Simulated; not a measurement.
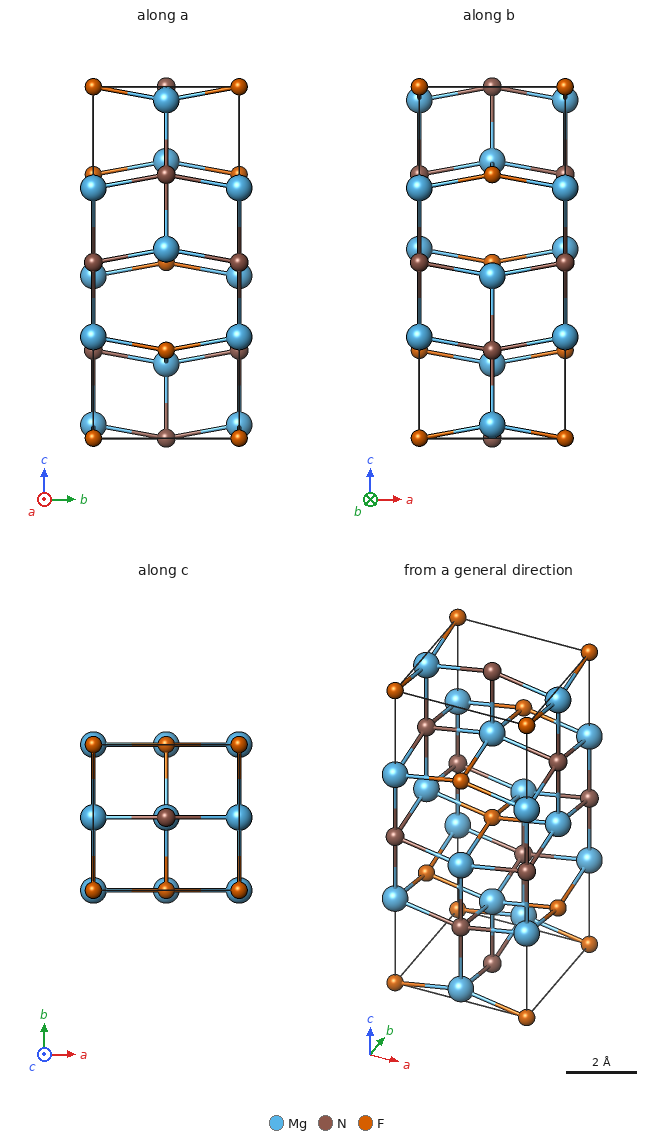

Ball-and-stick drawing of the structure, looking along the a axis, along the b axis, along the c axis and from a general direction. The edges of the conventional unit cell are marked.

### Find the formula by counting the atoms in the cell.

Mg2NF. The cell holds 8 Mg, 4 N, 4 F, counting shared atoms by their share.

### Lattice type?

Body-centred tetragonal.

### What is F bonded to?

Each F has four Mg in a distorted square planar arrangement at about 2.1 Å.

### Give the coordination environment of Mg.

Each Mg has three N and two F in a distorted square pyramidal arrangement (about 2.1 Å to N, 2.1 Å to F).

Its origin is a structure as deposited in the Crystallography Open Database. The geometry comes from a coarse first relaxation with DFT PBE, scalar-relativistic, plane waves, PAW.

Time and hardware: the PBE cell relaxation behind this (8 atoms in its input) needed 53 s of wall time on one thread of Intel Xeon Platinum 8488C (Sapphire Rapids), with a peak memory of 0.45 GiB. The host was shared, and the program was a development build.
